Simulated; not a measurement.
## Electronic structure of NiH2O2 in real space

Input

```
crystal:
  lattice:
    - [3.224429945, 0.0, 0.0]
    - [-1.6122149725, 2.792438245, 0.0]
    - [0.0, 0.0, 4.9924912413]
  atoms:
    - { symbol: Ni, position: [0.0, 0.0, 0.0], spin: 1.76 }
    - { symbol: H, position: [0.6666666667, 0.3333333333, 0.6012011126] }
    - { symbol: H, position: [0.3333333333, 0.6666666667, 0.3987988874] }
    - { symbol: O, position: [0.6666666667, 0.3333333333, 0.7982287563] }
    - { symbol: O, position: [0.3333333333, 0.6666666667, 0.2017712437] }
basis:
  ecutwfc: 420
kpoints:
  mp_grid: { grid: [12, 12, 6] }
hamiltonian:
  xc: pbe
scf:
  occupations: { method: gaussian, width: 0.02 }
output:
  forces: true
  stress: true
  eigenvalues: true
  populations: true
  write_density: true
  write_potential: true
  elf: true
  volumetric_format: npy
magnetization:
  spin_polarized: true
relax:
  adjacent_minimum: "off"
  f_tol: 0.01
  max_steps: 30
  cell: { stress_tol: 0.1, fix: [volume] }
```

Launched as:

```sh
dft run input.yaml --threads 1 --pin off --max-ram 2560MiB --backend cpu --events-out ev --progress --plain --runs-dir out
```

Below, planes, directions and counts refer to the conventional cell (a = 3.18 Å, b = 3.18 Å, c = 5.12 Å, α = 90.00°, β = 90.00°, γ = 120.00°).

The fields are those of the relaxed geometry.

Space group P-3m1; a structure from a database of computed crystals, not necessarily the ambient phase; a generated structure, not necessarily the stable one; changed on purpose from its base cell (volume × 1.10, shape and atoms relaxed); spin-polarised.

Theory: DFT PBE, scalar-relativistic, plane waves, PAW.

In a PAW calculation such maps are meaningful between the atoms, not at the nuclei.

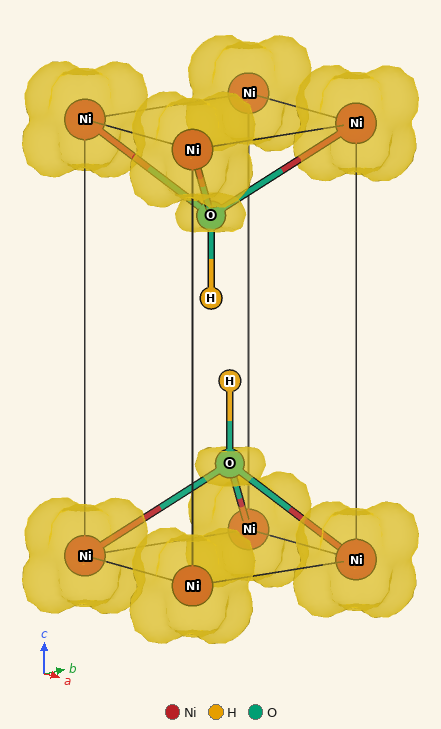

Figure 1. Isosurface of the spin density (up minus down) at +0.2 e/Å³ (yellow), seen slightly off an axis. Sticks mark near contacts.

Where is the spin, and how is it ordered?

Answer. The spin density sits on Ni: +1.6 μB in one cell of 5 atoms, with smaller moments on O (up to +0.07 μB): parallel moments, as they must be, since the calculation's own cell holds one magnetic site. The cell of the calculation (5 atoms) carries 2.0 μB of net spin moment.

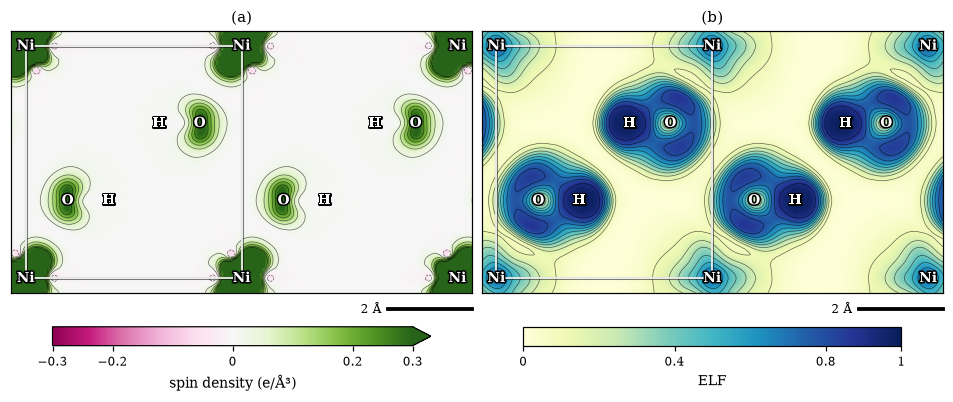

Figure 2. (a) magnetisation density (up minus down); (b) ELF on the (110) plane of the conventional cell.

Describe what can be read from this map.

Answer.
- Atoms in the plane: Ni, H and O.
- O–H (0.97 Å): the ELF climbs to about 1 towards the hydrogen, as it does in any bond to H; an ordinary covalent bond to hydrogen.
- Ni–O (2.09 Å): the ELF peaks at about 0.85 in the valence shell of O, 0.7 Å from its nucleus, and is about 0.15 at the midpoint: no shared electron pair shows on this line.
- The features right at Ni lie inside the PAW spheres, where the map follows smoothed inner orbitals and isn't to be read closely.

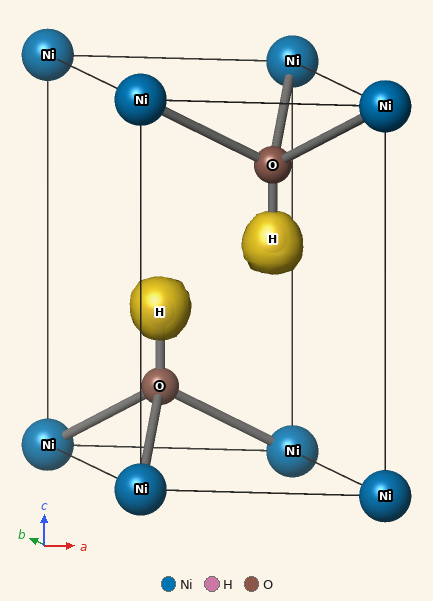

Figure 3. Isosurface of the electron localisation function at 0.9 (yellow), seen slightly off an axis. Core shells and regions of very low density are left out. Sticks mark near contacts.

Identify the bonds, lone pairs and shells in this picture.

Answer. The surface consists of two regions around hydrogen nuclei, counted in one cell of 5 atoms. Regions shared between cells count once.

Does the calculation make it a metal, or give it a gap?

Answer. It is gapped, with a Kohn–Sham gap of 1.2 eV on the k-point mesh (the band edges may lie off the mesh, which would make the gap smaller).

The PBE fixed-volume relaxation behind this (5 atoms in its input) took 60 s of wall time on one thread of Intel Xeon 6975P-C (Granite Rapids), with a peak memory of 0.49 GiB. The host was shared with other jobs. The program was a development build.
